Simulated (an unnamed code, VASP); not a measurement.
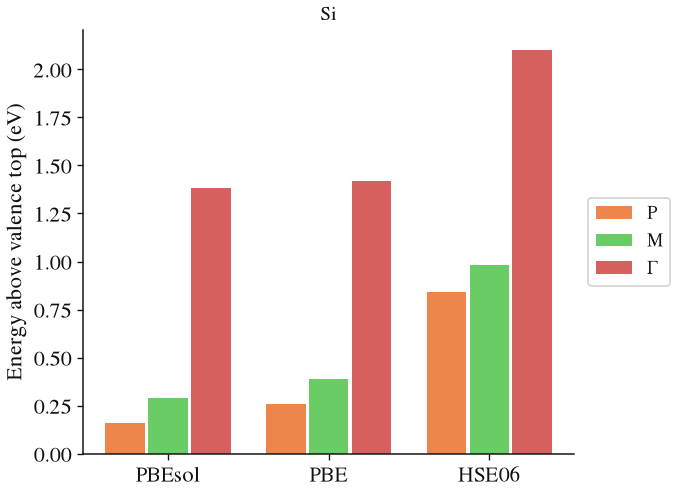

Lowest conduction level at each named k point, counted from the valence-band top at M, by several methods on one cell of Si, space group I4/mmm (No. 139), 4 atoms in the primitive cell; a = 6.651 Å, c = 3.845 Å (tetragonal axes). All runs are without spin-orbit coupling and carry no moments. In reduced coordinates of the cell that was run, P is (0.25, 0.25, 0.25) and M is (−0.5, 0.5, 0.5).

Does HSE06 shift these levels rigidly from PBE?

The shifts are +0.58 eV at P, +0.59 eV at M and +0.68 eV at Γ, and at points that aren't plotted +0.58 eV (N) and +0.70 eV (X): over the named points that both runs hold, a spread of 0.12 eV on a mean of 0.63 eV, so one shift describes them only roughly.

How do the methods rank at P?

From low to high: PBEsol 0.16, PBE 0.26, HSE06 0.84 eV.

Do the methods agree on which of these conduction levels is lowest?

Yes: all put it at P.

```csv
method,program,P (eV),M (eV),Γ (eV)
PBEsol,unnamed-code LAPW,0.16,0.29,1.38
PBE,VASP,0.26,0.39,1.42
HSE06,VASP,0.84,0.98,2.10
```

Settings. PBEsol: all-electron LAPW, 8×8×8 k mesh, Fermi-Dirac smearing of 0.05 eV (unnamed code). PBE: VASP PAW PBE potentials, release 64 (Si_GW), 8×8×8 k mesh, 550 eV cutoff, Gaussian smearing of 0.05 eV (VASP). HSE06: HSE06 with D3(BJ) dispersion, VASP PAW PBE potentials, release 64 (Si), 4×4×4 k mesh, 520 eV cutoff, Gaussian smearing of 0.05 eV (VASP 6.6.1).

These are three of the 4 methods that were run on this cell. The runs come from different programs and meshes, which adds differences of its own. This isn't the form of Si at room conditions, which is diamond. LDA, GGA and most meta-GGA functionals understate gaps. HSE06: the k mesh is coarse, so the values aren't converged, least of all with exact exchange. HSE06: the PAW data sets were made with another functional. In reduced coordinates of the cell that was run, N is (0, 0.5, 0) and X is (0, 0, 0.5).

Wall times: PBEsol band structure in the unnamed code, 13 s on 2 threads of Arm Neoverse V2. The hosts were shared with other jobs. The unnamed code was a development build.
